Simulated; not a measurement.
**A point defect in Ta2O5: densities and their changes**

Supercell: a = 7.85 Å, b = 9.47 Å, c = 10.90 Å, α = 82.40°, β = 80.37°, γ = 77.36°.

All numbers below come from an electronic-structure code, DFT PBE, scalar-relativistic, plane waves, PAW.

Core electrons are frozen (PAW), so the maps are meaningful between the atoms, not at the nuclei.

## 1. The defect

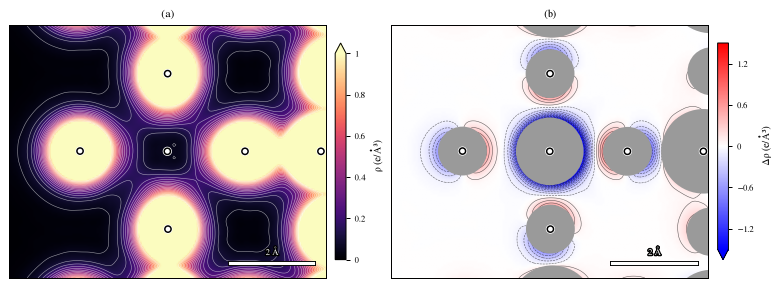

A point defect in Ta2O5, in a 56-site supercell (relaxed): (a) valence pseudo-density and (b) its difference from the perfect crystal, on a plane through the defect site (centre) and two of its neighbours; periodic copies of the defect may show near the edges. Circles mark nuclei; grey discs cover the cores in (b).

Host space group P2/m; k mesh 2×1×1, Gaussian smearing of 0.05 eV; spin-polarised. The host cell comes from a database of computed structures, not from a measurement. Periodic copies of the defect are only 7.9 Å apart, so its states may overlap. The defect started at one place with small seeded moments; other sites and spin states weren't tried.

**Which defect is it: an oxygen vacancy, interstitial Li or Al on a tantalum site?**

Al on a tantalum site: the site holds an atom whose density differs from that of its host twins. Counted by group (filled d shells left out), the cell holds 2 valence electrons fewer than the perfect one.

## 2. Spin

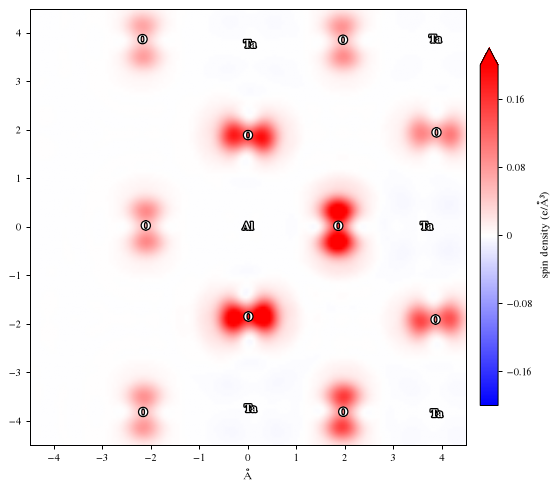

Al on a tantalum site in Ta2O5 (56-site supercell, relaxed). Spin density (up less down): a map on a plane through the defect site (centre) and two of its neighbours; periodic copies of the defect may show near the edges.

**What does the spin density show?**

The supercell carries 1.0 μB. The unpaired spin is partly localised: about 35 % of it stands above the even share that like atoms far from the site hold, and about 40 % lies on the seven atoms within 2.1 Å of the site, out of 56. The largest shares are on three O atoms 1.9 Å from the site (30 % together) and one O atom 3.8 Å from the site (under 10 %). Shares are sums over atomic cells sized by the Bader volumes. Semilocal functionals tend to spread such a state over equivalent atoms; it may sit on fewer of them in truth. Semilocal functionals spread out holes in oxides and halides, where they can trap themselves on one or two anions. The cell has no gap at its Fermi level, and in so small a cell a shallow state also piles up near the site, so this doesn't show a bound level.

## 3. Changing the charge

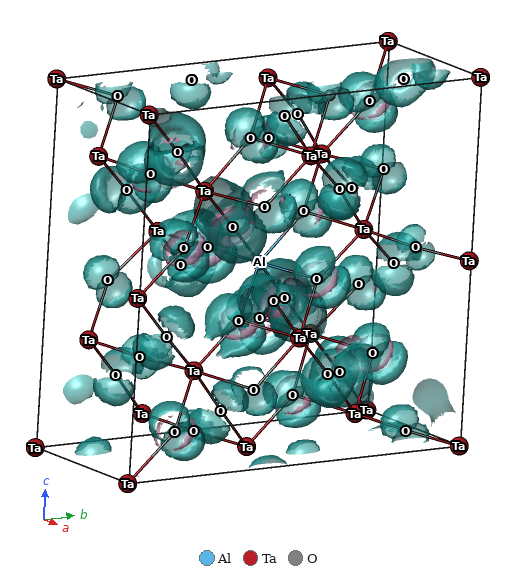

Al on a tantalum site in Ta2O5 (56-site supercell, charge −1 at the neutral defect's positions). Change of density from the neutral defect, for each electron added, positive where density is gained: teal surfaces at +0.003 and pink ones at −0.003 1/Å³, in the supercell (defect at the centre) seen slightly off an axis (the regions close to the nuclei are left out). Cores are masked to 0.8 Å (Al), 1.0 Å (Ta) and 0.6 Å (O).

Host space group P2/m; k mesh 2×1×1, Gaussian smearing of 0.05 eV; spin-polarised; the charge is compensated by a uniform background, with no correction for the cell's size. The host cell comes from a database of computed structures, not from a measurement. Periodic copies of the defect are only 7.9 Å apart, so its states may overlap. The defect started at one place with small seeded moments; other sites and spin states weren't tried.

**Where does the charge come from or go?**

The map is the change of the whole density, so it holds the host's screening as well as the carrier: under 10 % of it stands above the even share that like atoms far from the site hold, and about 15 % lies on the seven atoms within 2.1 Å of the site, out of 56.
- Shares are sums over atomic cells sized by the Bader volumes.
- The moment goes from 1.0 to 0.3 μB; a value that isn't whole means levels partly filled under the smearing.
- The neutral cell has no gap at its Fermi level: its highest electrons sit in a partly filled band, so moments needn't be whole; PBE's narrow gaps, its spreading of carriers and the small cell can add to this.

Run times: 94 s (neutral defect), 4.5 s (perfect supercell) and 94 s (charged defect), on 8 threads of Arm Neoverse V2, with other jobs on the host.
